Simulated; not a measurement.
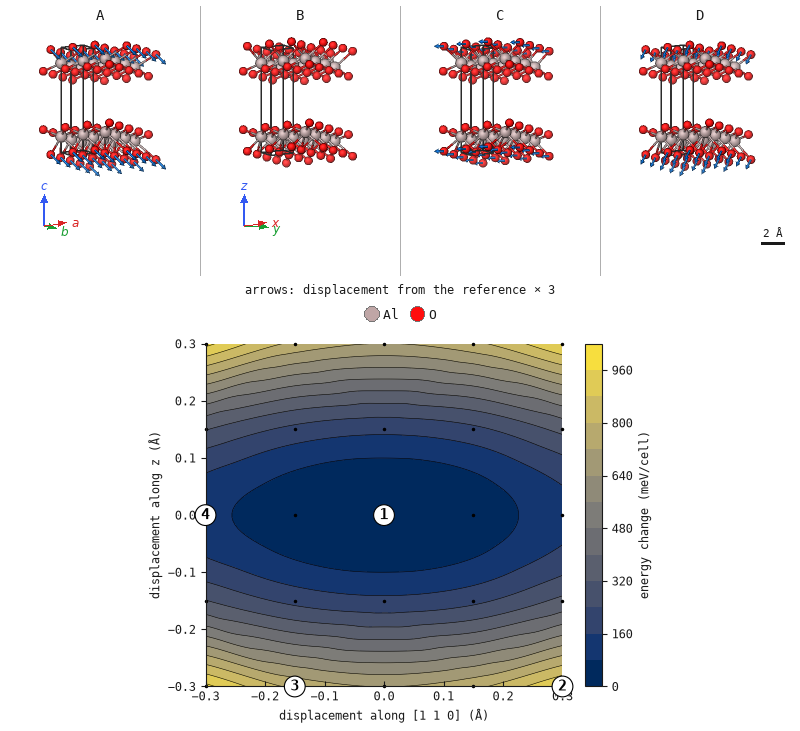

Crystalline Al2O3 (P-6m2): an O atom (one in each cell of 5 atoms) is moved over the plane of the Cartesian directions [1 1 0] and z, all else fixed. The map is interpolated between the computed points (dots). The frames are shuffled; each belongs to one numbered point. The picture is a ball-and-stick view of the cell of the calculation, repeated 2 × 3 × 1 with one cell outlined, seen nearly along the normal of the scanned plane. Blue arrows: displacements from the reference.

The calculation used DFT LDA, scalar-relativistic, plane waves, PAW. Settings: plane-wave cutoff 420 eV; k-point mesh 12 × 12 × 4; occupations gaussian; smearing width 0.05 eV; no spin polarisation. Energies (free energies at the smearing named) are counted from the cell as listed in its source, which wasn't relaxed.

> Which frame belongs to which numbered point?

Point 1 is frame B, at (0.00, 0.00) and 0 meV/cell; 2 is frame A, at (0.30, −0.30) and 964 meV/cell; 3 is frame D, at (−0.15, −0.30) and 782 meV/cell; 4 is frame C, at (−0.30, 0.00) and 103 meV/cell. In pairs of (displacement along [1 1 0] (Å); displacement along z (Å)): the lowest computed point lies at (0.00, 0.00) (0 meV/cell), the highest at (−0.30, −0.30), (−0.30, 0.30) (982 meV/cell).  Over the ranges scanned the energy rises more along the second axis, the displacement along z.

Limits of the set-up: layers or molecules are held without a dispersion correction, so any spacing between them is unreliable.

Run times: 15 of the runs behind this (LDA single point; inputs of 5 atoms) took 15 to 69 s of wall time each (median 57 s), on one thread of Intel Xeon at 2.5 GHz (Skylake/Cascade Lake). Launch command: `dft run input.yaml --threads 1 --pin off --max-ram 2560MiB --backend cpu --events-out ev --progress --plain --runs-dir out`. The hosts were shared, so the times are rough. The program was a development build.
